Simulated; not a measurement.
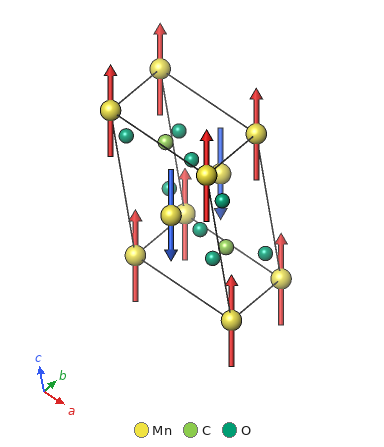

Crystal structure, spheres-only style, seen slightly off an axis. Lines trace the edges of the cell (the run's own, in a reduced setting). Arrows are the site magnetic moments above 0.25 μB (those induced on non-metal atoms are left out); longer means larger, and red and blue are up and down (without spin-orbit coupling the axis itself is arbitrary).

This is the lowest state found for MnCO3. Calculation details: DFT, PAW plane waves, PBE; a 420 eV plane-wave basis, k-points about 0.32 Å⁻¹ apart, Fermi-Dirac smearing of 0.1 eV, collinear spins.

Question: What do the arrows say about the order?

Answer: Antiferromagnetic (within this cell). Site moments: 1 Mn +4.2 μB and 1 Mn −4.2 μB. The net spin moment of the whole cell is 0.0 μB.

Source of the structure: a structure as deposited in the Crystallography Open Database, scaled to 99.0 % of the listed volume. A relaxation with the program, DFT, PAW plane waves, PBE gave the geometry drawn.

The run behind this (10 atoms in its input) took 7.3 min (wall time) on 2 threads of Intel Xeon Platinum 8375C (Ice Lake), with a peak memory of 0.87 GiB. The host was shared with other jobs. The program was a development build.
